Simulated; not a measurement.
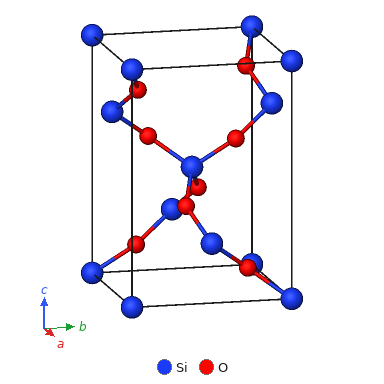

System: SiO₂, space group I-42d (No. 122). The picture shows the conventional cell.

Input file:
```
crystal:
  lattice:
    - [-2.4632701539, 2.4632701539, 3.6420760832]
    - [2.4632701539, -2.4632701539, 3.6420760832]
    - [2.4632701539, 2.4632701539, -3.6420760832]
  atoms:
    - { symbol: Si, position: [0.0, 0.0, 0.0] }
    - { symbol: Si, position: [0.75, 0.25, 0.5] }
    - { symbol: O, position: [0.9741962401, 0.625, 0.8491962401] }
    - { symbol: O, position: [0.375, 0.2241962401, 0.3491962401] }
    - { symbol: O, position: [0.7758037599, 0.125, 0.1508037599] }
    - { symbol: O, position: [0.875, 0.0258037599, 0.6508037599] }
basis:
  ecutwfc: 420
kpoints:
  mp_grid: { grid: [8, 8, 8] }
hamiltonian:
  xc: lda
scf:
  occupations: { method: fixed }
output:
  eigenvalues: true
phonons:
  method: dfpt
  dielectric: true
  rigid_motions: translations
  eigenvectors: true
```

Command:
```bash
dft run input.yaml --threads 2 --pin off --max-ram 6144MiB --backend cpu --events-out ev --progress --plain --runs-dir out
```

Computed with an electronic-structure code: infrared-active and silent optical phonons at the zone centre of an insulator with atoms at rest in the given cell, intensity summed over the level, zero macroscopic field, imaginary frequencies are negative; PAW. Level: LDA, no spin polarisation.

wave cutoff 420 eV; k mesh 8×8×8; occupations fixed; pressure 0 GPa.

Describe the result: the infrared spectrum of the zone-centre phonons.

The strongest infrared line is at 1088.9 cm⁻¹, followed by 1078.8 (54 % of it), 447.4 (24 % of it) and 426.3 (16 % of it).

```
frequency (cm⁻¹)  degeneracy  infrared ((D/Å)²/amu)
           136.3           2                  0.167
           332.9           1                      0
           357.7           1                      0
           415.2           1                      0
           426.3           1                   8.98
           447.4           2                   13.3
           766.5           1                      0
           781.2           2                   6.46
          1078.8           1                   30.5
          1088.9           2                   56.1
          1120.0           1                      0
```

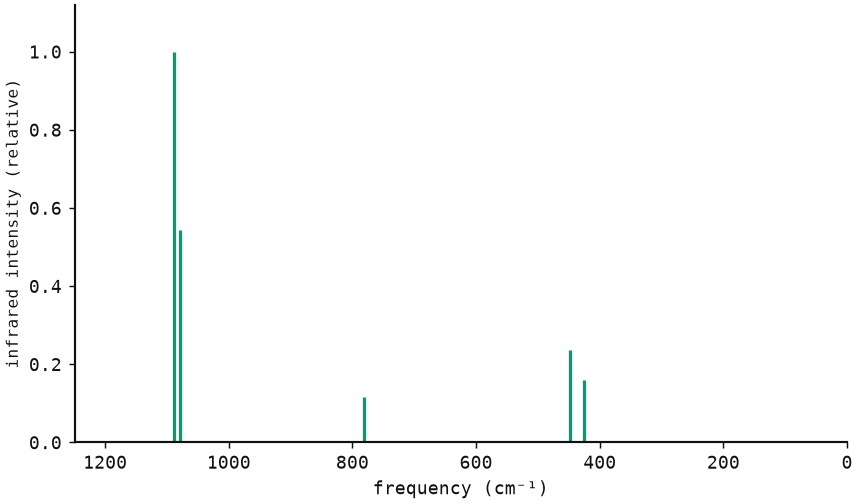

The spectrum is scaled to its strongest line. These are zero-field (TO) frequencies; inactive modes don't show.

Cost: a run of the LDA phonon calculation behind this needed 3.8 min of wall time on 2 threads of Intel Xeon Platinum 8259CL (Skylake/Cascade Lake), with a peak memory of 2.1 GiB. The host was shared, and the program was a development build.
